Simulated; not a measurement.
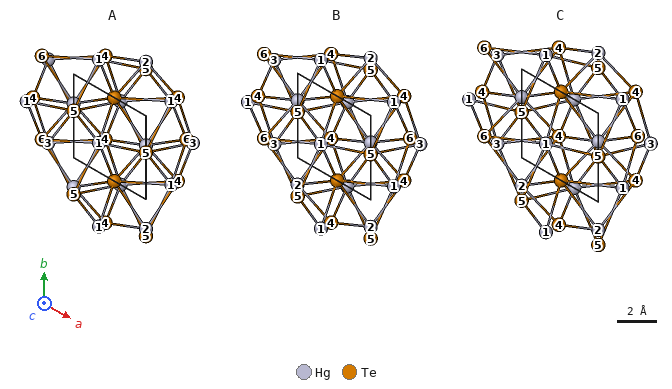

3 geometries from one relaxation of solid HgTe (set up in P3_121), in shuffled order. Style: ball-and-stick. Shown: the cell of the calculation, along the c axis.

Level of theory: DFT PBEsol+D3(BJ), scalar-relativistic, plane waves, PAW. Set-up: plane-wave cutoff 420 eV; k-point mesh 6 × 6 × 4; occupations gaussian; smearing width 0.02 eV; no spin polarisation; cell and atoms relaxed; force threshold 0.005 eV/Å; at most 80 steps.

Put them in the order of the run, from the start to the converged end.

Answer. C, B, A. They are steps 0, 1, 5, at +0.396 eV per cell of the calculation, +78.5 meV per cell of the calculation relative to the last. The energy falls by 0.396 eV per cell of the calculation in 4 accepted moves (5 points after the start). Largest force component: 0.03 eV/Å at the start, 0.0025 eV/Å at the end. Pressure: −3.48 GPa at the start and −0.03 GPa at the end. The SCF was repeated once at an unchanged geometry on a basis and grid sized afresh for the cell, which shifted the energy by 5.5 meV per cell of the calculation at most. The largest moves relative to the cell, 0.21 Å, are those of Te4, Te5 and Te6. Te6 goes along +a. By element the largest moves are Te 0.21 Å, Hg 0.16 Å. Cell: a = b 4.655 → 4.390 Å (−5.7 %), c 10.423 → 10.040 Å (−3.7 %). Volume −14.4 %. Near-neighbour distances that change, for instance: Hg1–Te5 3.327 → 3.021 Å, Hg1–Te5 (another image) 3.691 → 3.444 Å, Hg1–Te5 (another image) 2.719 → 2.730 Å. Among the angles between lasting bonds that change: Hg1–Te5–Hg3 156.8° → 160.9°. The space group stays P3_121 (No. 152). The run took 2.7 min on 1 thread of Arm Neoverse V2 (shared host), peak memory 0.53 GiB.
